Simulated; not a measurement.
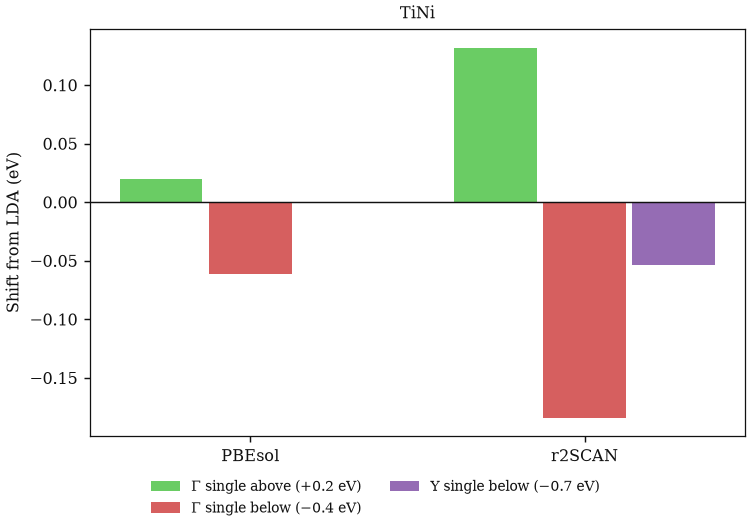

Levels near the Fermi level of TiNi, space group P2_1/m (No. 11), 4 atoms in the cell (a = 2.88 Å, b = 4.11 Å, c = 4.67 Å, α = 90.00°, β = 97.94°, γ = 90.00°), a metal, by three methods on one cell, as shifts from LDA. Each level is counted from the Fermi level of its run and named by k point, degeneracy (spin aside) and side; the legend gives its LDA energy. In reduced coordinates of the cell that was run, Y is (0, 0, 0.5). The cell is at −11 GPa in LDA.

**Which method departs most from LDA, and how?**

r2SCAN: it moves Γ single above by +0.13 eV, Γ single below by −0.18 eV and Y single below by −0.05 eV. At these levels the other method stays within 0.06 eV of LDA.

| method | Γ single above (eV) | Γ single below (eV) | Y single below (eV) |
| --- | --- | --- | --- |
| LDA | 0.18 | −0.35 | −0.70 |
| PBEsol | 0.20 | −0.41 | −0.70 |
| r2SCAN | 0.31 | −0.54 | −0.75 |

Settings. LDA: all-electron LAPW, 9×7×6 k mesh, Fermi-Dirac smearing of 0.05 eV. PBEsol: all-electron LAPW, 9×7×6 k mesh, Fermi-Dirac smearing of 0.05 eV. r2SCAN: all-electron LAPW, 9×7×6 k mesh, Fermi-Dirac smearing of 0.05 eV. No run carries moments or holds spin-orbit coupling.

The k mesh is thin for a metal, so its Fermi level is uncertain. The Fermi levels are those of this mesh and smearing.

Wall-clock times with 4 atoms in the input: LDA band structure, 42 s; PBEsol band structure, 42 s; r2SCAN band structure, 75 s. They ran on 4 threads of Arm Neoverse V2. Launch command: `dft run input.yaml --threads 4 --pin off --max-ram 12288MiB --backend cpu --events-out ev --progress --plain --runs-dir out`. Each time covers all that its run computed. The hosts were shared, so the times are rough. The program was a development build.
